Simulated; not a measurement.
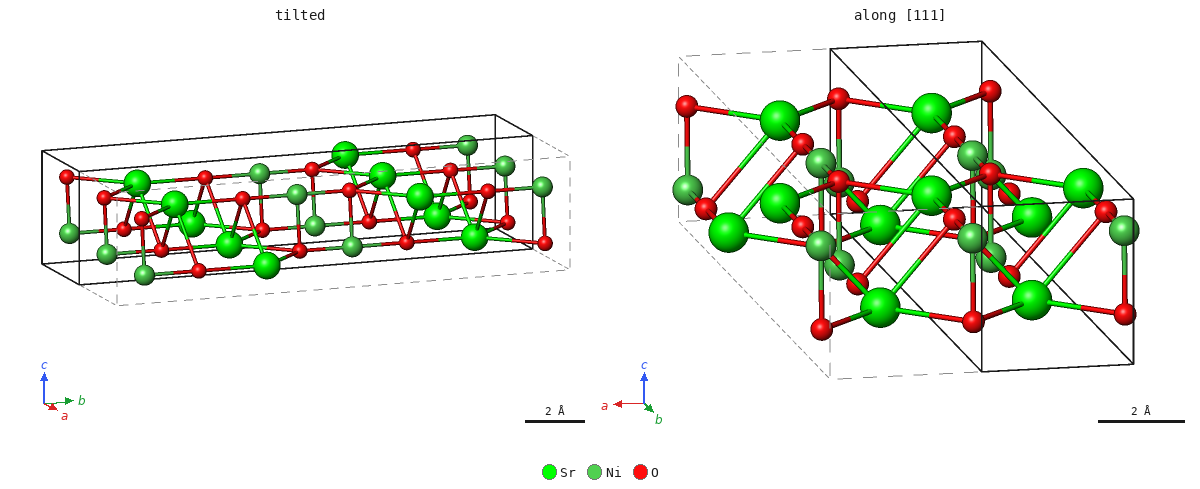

Ball-and-stick representation of a periodic structure, projected slightly off an axis and along [111]. The picture spans 2×1×1 cells, one conventional unit cell being drawn with solid lines. Cell: a = 3.617 Å, b = 16.526 Å, c = 3.954 Å, α = 90.00°, β = 90.00°, γ = 90.00°.

The stoichiometry is SrNiO2. Space group Cmcm (No. 63), lattice base-centred orthorhombic. The cell holds 16 atoms (4 Sr, 4 Ni, 8 O), Z = 4. Each Sr atom is coordinated by seven O at about 2.5 to 2.7 Å. Each Ni atom is coordinated by four O in a square planar arrangement at about 1.9 to 2.0 Å. O takes two kinds of site: 4c with three Ni and two Sr (about 1.9 to 2.0 Å to Ni, 2.6 Å to Sr); 4c with five Sr and one Ni in a distorted octahedral arrangement (about 2.5 to 2.7 Å to Sr, 2.0 Å to Ni). With all bonds counted the structure is a three-dimensional framework. Leaving out the bonds to Sr, what remains is NiO2 chains along [001].

This is a structure as deposited in the Crystallography Open Database, scaled to 103.0 % of the listed volume, not relaxed. It went into a calculation with the program.

At this level of theory the cell isn't at rest (stretched, at -9 GPa and force components up to 1.1 eV/Å), so its distances can differ from those at equilibrium, the more so the softer the solid.

Timing: the run behind this (8 atoms in its input) took 3.1 min of wall time on one thread (processor not recorded). The program was a development build.
